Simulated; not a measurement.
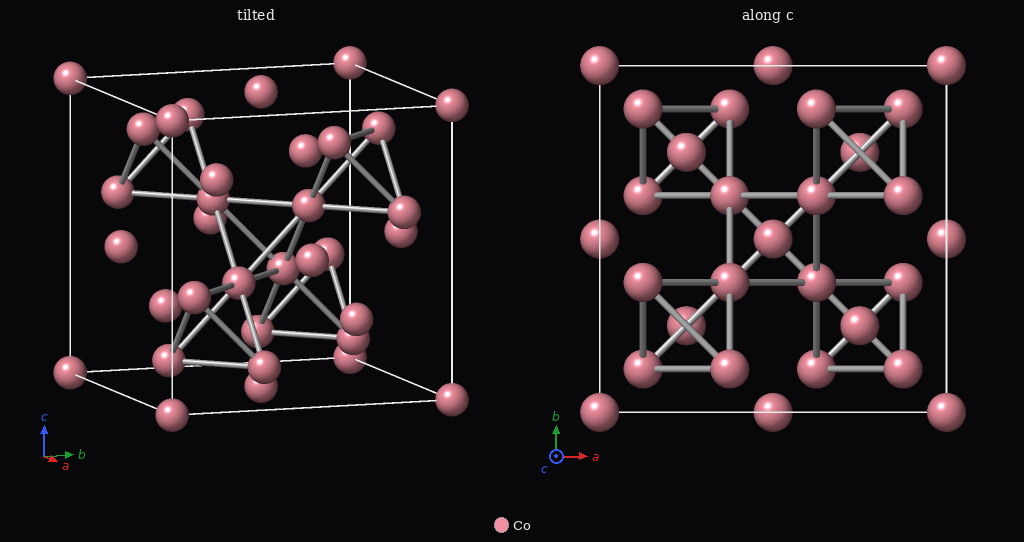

The crystal in a ball-and-stick representation, seen slightly off an axis and along the c axis. Atoms at the boundary of the conventional unit cell (the box) are drawn once for each face, edge or corner they touch.

Cell constants: a = 6.41 Å, b = 6.41 Å, c = 6.41 Å, α = 90.00°, β = 90.00°, γ = 90.00°.

Q: How many atoms count towards one cell?

A: 24 (cobalt), counting shared atoms by their share.

Q: Give the crystal system and centring.

A: Face-centred cubic.

Q: Describe the bonded network.

A: The bonds build a three-dimensional framework; some Co atoms stand without bonds in the drawing.

It goes back to a structure listed in the Materials Project. It is drawn as it came out of a relaxation with DFT PBEsol, scalar-relativistic, plane waves, PAW.

Time and hardware: a run of the PBEsol cell relaxation behind this (6 atoms in its input) needed 2.9 min of wall time on one thread of Arm Neoverse V2, with a peak memory of 0.61 GiB. The host was shared, and the program was a development build.
